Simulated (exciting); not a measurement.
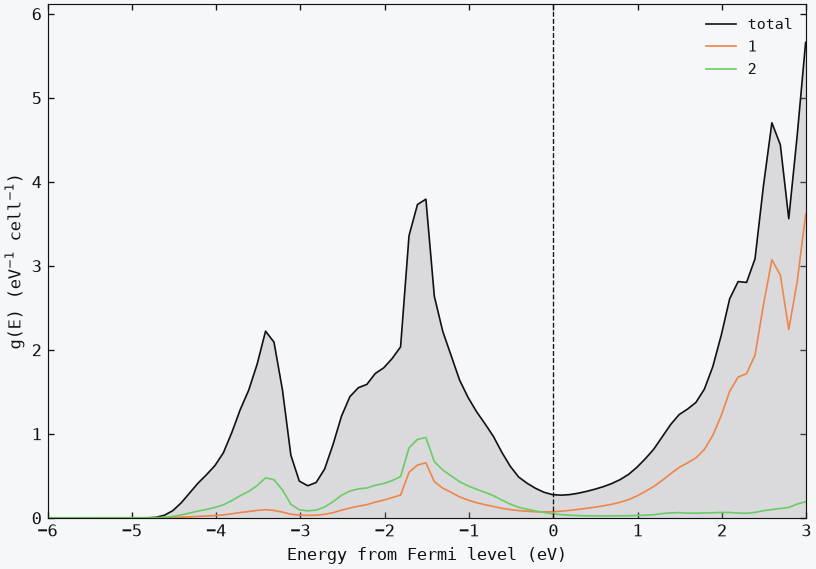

Density of states. Energies are counted from the Fermi level. The partial curves are projected inside the muffin-tin spheres; the rest of the total lies in parts that aren't drawn and between the spheres.

Structure: rocksalt ScAs, space group Fm-3m (No. 225), 2 atoms in the primitive cell; cubic a = 5.464 Å.

Method: LDA, all-electron LAPW+lo, shipped species files, valence relativity iora*, spin-orbit coupling, no magnetisation, 6×6×6 k mesh, Fermi-Dirac smearing of 0.05 eV (exciting sodium).

Assign each number in the legend. The candidates: As p, Sc d.

1 is Sc d; 2 is As p.

Metal or insulator, and how many states lie at the Fermi level?

It is a metal. The density of states at the Fermi level is about 0.3 per eV and cell (mean within 0.25 eV), or 0.15 per atom.

The k mesh is thin for a metal, so its Fermi level is uncertain by some hundredths of an eV. The k mesh is thin for a density of states, so fine features aren't converged.

Timing: the LDA band structure with spin-orbit coupling behind this (2 atoms in its input) took 3.5 min of wall time on one thread of Arm Neoverse V1. The command was `OMP_NUM_THREADS=1 exciting_smp`. The host was shared, so the time is rough.
